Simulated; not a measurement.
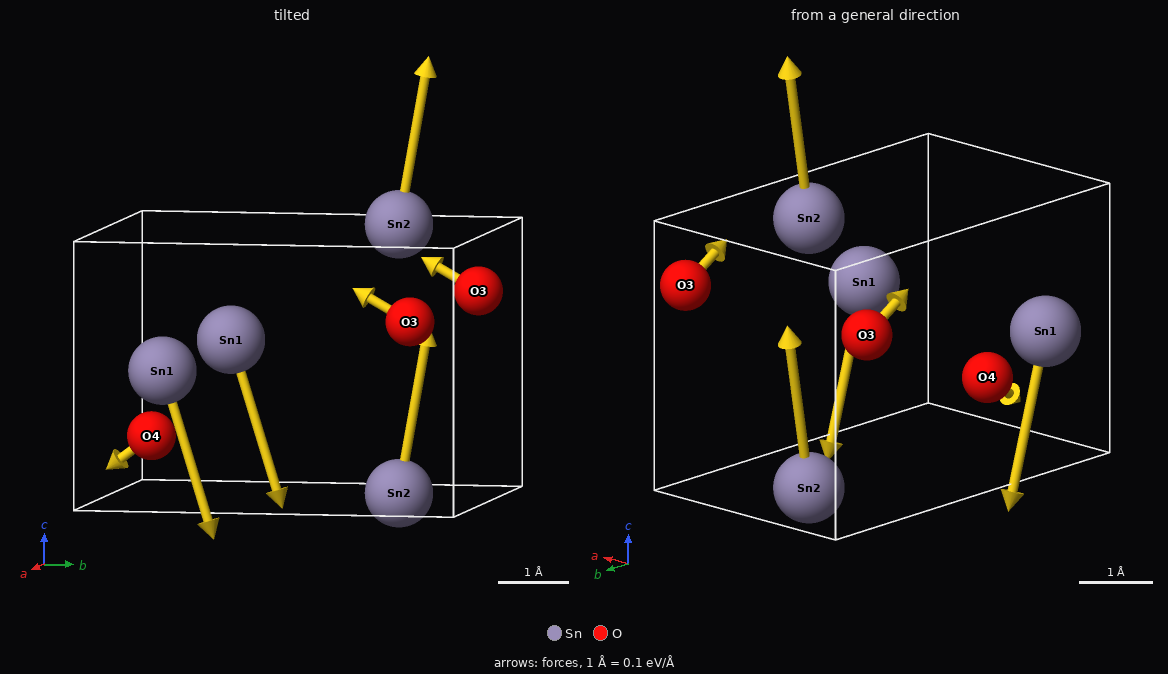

Structure drawing (spheres-only), viewed slightly off an axis and from a general direction. Atoms at the boundary of the simulation cell (the box) are drawn once for each face, edge or corner they touch. The arrows are the computed forces on the atoms.

System: SnO. Level of theory and settings: DFT PBEsol, scalar-relativistic, plane waves, PAW, wavefunction cutoff 420 eV, 8×6×8 k-mesh, Gaussian smearing of 0.05 eV, no spin polarisation.

Question: Is this an equilibrium geometry?

Answer: No. The atoms still feel forces of up to about 0.21 eV/Å, far above a usual threshold of 0.01 to 0.03 eV/Å.

Question: What is the mean force per element?

Answer: Mean magnitudes: about Sn 0.21 eV/Å, O 0.059 eV/Å.

Provenance: a structure listed in the Materials Project. The cell was then strained or its atoms displaced on purpose. It was run through an electronic-structure code as a DFT input.

Timing: the PBEsol single point behind this (4 atoms in its input) took 15 s of wall time on one thread (processor not recorded). The program was a development build.
